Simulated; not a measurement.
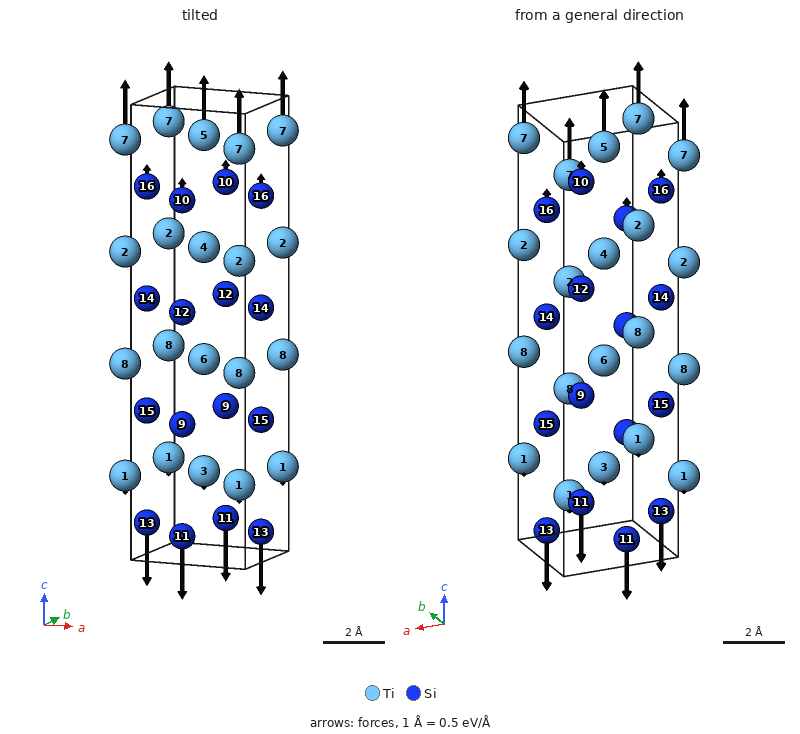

This spheres-only model is shown slightly off an axis and from a general direction. The wireframe shows the simulation cell. The arrows are the computed forces on the atoms.

System: TiSi. Computational set-up: DFT PBEsol, scalar-relativistic, plane waves, PAW, a cutoff energy of 420 eV, a 9×11×3 sampling of the Brillouin zone, Gaussian smearing of 0.15 eV, no spin polarisation.

### Has this structure been optimised to equilibrium?

No. The atoms still feel forces of up to about 0.87 eV/Å, far above a usual threshold of 0.01 to 0.03 eV/Å.

Provenance: a structure as deposited in the Crystallography Open Database. The cell was then strained or its atoms displaced on purpose. The program was used for an electronic-structure calculation on it.

Time and hardware: the PBEsol single point behind this (16 atoms in its input) took 24 s (wall time) on 2 threads of Intel Xeon 6975P-C (Granite Rapids), with a peak memory of 1.1 GiB. The host was shared with other jobs. The program was a development build.
